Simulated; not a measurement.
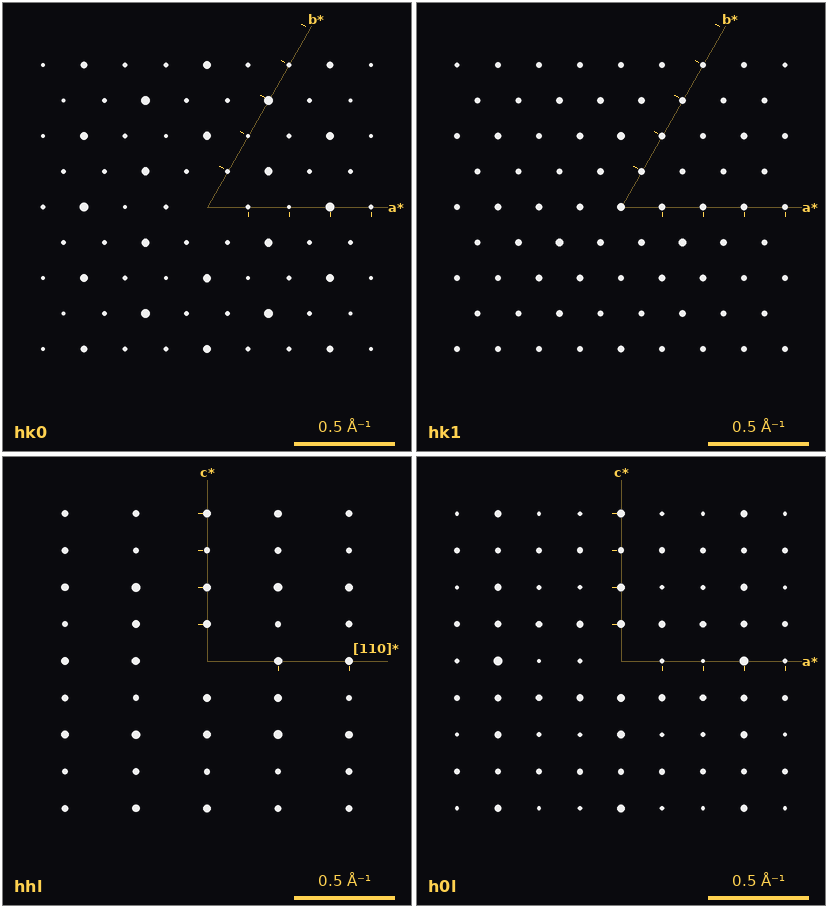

Four undistorted layers of reciprocal space, calculated for a single crystal (X-rays, kinematic |F|², B = 0.5 Å²). Tick marks count the reciprocal lattice steps of the conventional cell along each axis.

> What cell do the layers give?

a* = 0.206, b* = 0.206, c* = 0.185 Å⁻¹, γ* = 60°; the cell is trigonal with a = 5.60 Å, c = 5.40 Å (hexagonal axes).

> List the systematic absences.

Reflections are present only under these conditions. hkl: no condition; hk0: no condition; h0l: no condition; hhl: no condition; 00l: no condition. The lattice is primitive (P).

> Which space groups fit?

The intensities have Laue symmetry -3m (the hk0 layer shows 6mm, hk1 shows 3m). With these conditions the candidates are P312 (No. 149), P31m (No. 157), P-31m (No. 162). Diffraction geometry alone does not choose among them; the structure has P-31m. The compound is SrBi2O6. Structure: the geometry relaxed (final pressure about 1.6 GPa) with the program, DFT, PAW plane waves, pbe.

The run behind this (9 atoms in its input) took 75 s on 2 threads of Arm Neoverse N1. Command: `dft run input.yaml --threads 2 --pin off --max-ram 3584MiB --backend cpu --events-out ev --progress --plain --runs-dir out`. The host was shared, and the program was a development build.
